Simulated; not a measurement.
Crystal: NbTe2, the end point of a relaxation with the program, DFT PBE, scalar-relativistic, plane waves, PAW.

```cif
data_structure
_symmetry_space_group_name_H-M 'P-3m1'
_symmetry_Int_Tables_number 164
_cell_length_a 3.6841
_cell_length_b 3.6841
_cell_length_c 7.3101
_cell_angle_alpha 90.000
_cell_angle_beta 90.000
_cell_angle_gamma 120.000
_cell_volume 85.92
loop_
_atom_site_label
_atom_site_type_symbol
_atom_site_symmetry_multiplicity
_atom_site_Wyckoff_symbol
_atom_site_fract_x
_atom_site_fract_y
_atom_site_fract_z
_atom_site_occupancy
Nb1 Nb 1 a 0.00000 0.00000 0.00000 1
Te1 Te 2 d 0.66667 0.33333 0.74797 1
```

> What does its first Brillouin zone look like, and which path through it is standard?

It has a primitive hexagonal lattice (hP; extended symbol hP2). The zone is a hexagonal prism in its combinatorial type: 8 faces (6 with 4 edges, 2 with 6 edges), 18 edges, 12 vertices. Path: Γ–M–K–Γ–A–L–H–A | L–M | H–K.

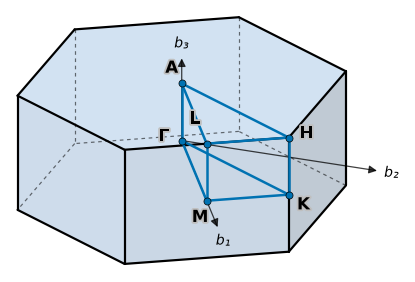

Labels and path follow the convention of Hinuma et al. (2017), as computed by seekpath; the arrows show the directions of the reciprocal primitive vectors b₁, b₂, b₃, in which coordinates are given; lengths include the factor 2π.

```tsv
point	k₁	k₂	k₃	length of k (1/Å)
Γ	0	0	0	0.000
A	0	0	1/2	0.430
K	1/3	1/3	0	1.137
H	1/3	1/3	1/2	1.216
M	1/2	0	0	0.985
L	1/2	0	1/2	1.074
```

Time and hardware: a run of the PBE cell relaxation behind this (3 atoms in its input) took 5.2 min of wall time on one thread (processor not recorded). The program was a development build.
